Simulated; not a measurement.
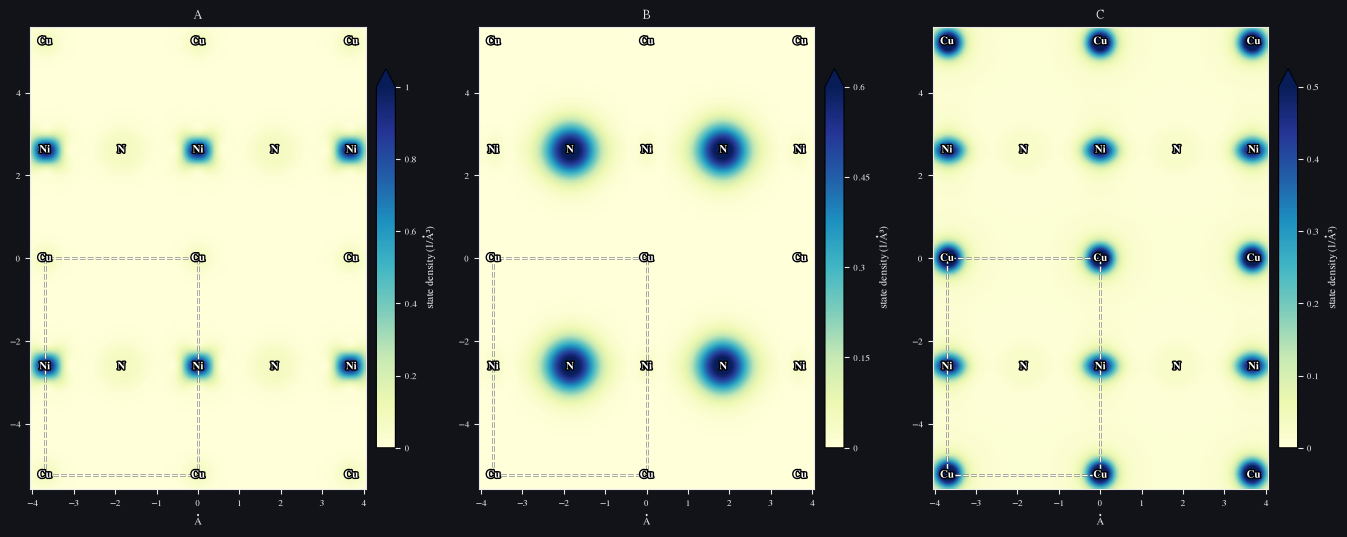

CuNi3N: densities of the states in three energy windows, on the (011̄) plane of the conventional cell.

Space group Pm-3m; the calculation finds a residual pressure of about 7 GPa at this fixed cell; spin-polarised. Net moment 0.8 μB in the 5-atom cell of the calculation; other magnetic orders weren't tried. The cell comes from a database of computed structures, not from a measurement.

Theory: DFT PBE, scalar-relativistic, plane waves, PAW.

In a PAW calculation such maps are meaningful between the atoms, not at the nuclei.

Match the panels to the energy ranges (zero at the Fermi level): −17.8 to −16.0 eV, −5.6 to −2.8 eV and −0.25 to +0.25 eV.

Panel A: −0.25 to +0.25 eV, the states at the Fermi level, mainly Ni 3d (80 %) and N 2p (15 %).
Panel B: −17.8 to −16.0 eV, a separate group of bands (semicore or deep states), mainly N 2s (75 %), Ni 4s (15 %) and Ni 3d (10 %).
Panel C: −5.6 to −2.8 eV, the middle third of the occupied valence band, mainly Ni 3d (60 %) and Cu 3d (25 %).
The characters are Löwdin shares on a minimal set of atomic orbitals.

Run time: 9.5 s on 2 threads of Arm Neoverse N1 (shared host), peak memory 0.45 GiB.
